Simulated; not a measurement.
# C9O (slab): what the fields show

Input file:

```
crystal:
  lattice:
    - [7.3951485247, 0.0, 0.0]
    - [-3.6975742623, 6.4043864871, 0.0]
    - [0.0, 0.0, 19.2365100066]
  atoms:
    - { symbol: C, position: [0.5555555556, 0.4444444444, 0.4158758526] }
    - { symbol: C, position: [0.5555555556, 0.7777777778, 0.4158758526] }
    - { symbol: C, position: [0.5555555556, 0.1111111111, 0.4158758526] }
    - { symbol: C, position: [0.8888888889, 0.4444444444, 0.4158758526] }
    - { symbol: C, position: [0.8888888889, 0.7777777778, 0.4158758526] }
    - { symbol: C, position: [0.8888888889, 0.1111111111, 0.4158758526] }
    - { symbol: C, position: [0.2222222222, 0.4444444444, 0.4158758526] }
    - { symbol: C, position: [0.2222222222, 0.7777777778, 0.4158758526] }
    - { symbol: C, position: [0.2222222222, 0.1111111111, 0.4158758526] }
    - { symbol: C, position: [0.4444444444, 0.2222222222, 0.4159595479] }
    - { symbol: C, position: [0.4444444444, 0.5555555556, 0.4159595479] }
    - { symbol: C, position: [0.4444444444, 0.8888888889, 0.4159595479] }
    - { symbol: C, position: [0.7777777778, 0.2222222222, 0.4159595479] }
    - { symbol: C, position: [0.7777777778, 0.5555555556, 0.4159595479] }
    - { symbol: C, position: [0.7777777778, 0.8888888889, 0.4159595479] }
    - { symbol: C, position: [0.1111111111, 0.2222222222, 0.4159595479] }
    - { symbol: C, position: [0.1111111111, 0.5555555556, 0.4159595479] }
    - { symbol: C, position: [0.1111111111, 0.8888888889, 0.4159595479] }
    - { symbol: O, position: [0.0, 0.0, 0.5069323907], spin: 2.0 }
    - { symbol: O, position: [0.0, 0.0, 0.571128027] }
basis:
  ecutwfc: 420
kpoints:
  mp_grid: { grid: [3, 3, 1] }
hamiltonian:
  xc: pbe
  dispersion: d3bj
scf:
  occupations: { method: gaussian, width: 0.05 }
output:
  forces: true
  eigenvalues: true
  populations: true
  write_density: true
  write_potential: true
  elf: true
  volumetric_format: npy
magnetization:
  spin_polarized: true
relax:
  adjacent_minimum: "off"
  f_tol: 0.04
  max_steps: 100
  constraints: [{ sites: [0] }]
efield:
  axis: 3
  dipole_correction: true
  ramp_width: 0.04
```

Command:

```sh
dft run input.yaml --threads 2 --pin off --max-ram 5120MiB --backend cpu --events-out ev --progress --plain --runs-dir out
```

The fields are those of the relaxed geometry.

Spin-polarised.

The calculation used an electronic-structure code, DFT PBE+D3(BJ), scalar-relativistic, plane waves, PAW.

Core electrons are frozen (PAW), and the valence fields are smoothed inside the atomic spheres.

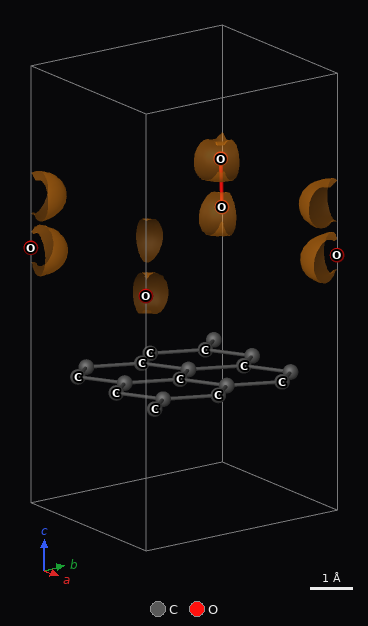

Figure 1. Isosurface of the spin density at +0.1 e/Å³ (orange), seen slightly off an axis. Sticks mark near contacts.

Where is the spin, and how is it ordered?

Answer. The largest spin moments sit on O: +0.5 μB (×2) in one cell of 20 atoms: parallel main moments (a ferromagnetic arrangement) in this solution. The cell of the calculation (20 atoms) carries 1.8 μB of net spin moment.

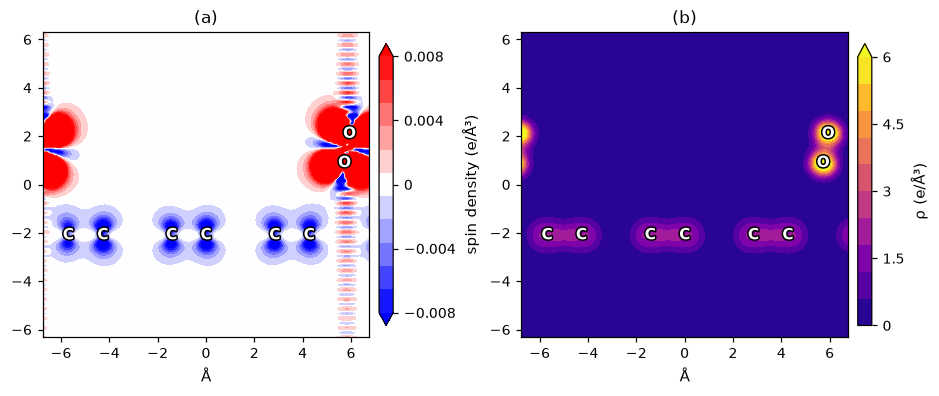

Figure 2. (a) magnetisation density (up minus down); (b) valence electron density on the (110) plane of the calculation cell, a cut from vacuum to vacuum.

Describe what can be read from this map.

Answer. Atoms in the plane: C and O. O–O (1.22 Å): ρ is about 3.5 e/Å³ halfway. C–C (1.42 Å): ρ is about 2 e/Å³ halfway. The density dies away to nearly zero in the vacuum.

Does the calculation give a band gap?

Answer. It is gapless in this calculation (a metal or semimetal).

Timing: the PBE+D3(BJ) relaxation behind this (20 atoms in its input) took 9.3 min of wall time on 2 threads of Arm Neoverse V1, with a peak memory of 1.3 GiB. The host was shared, so the time is rough. The program was a development build.
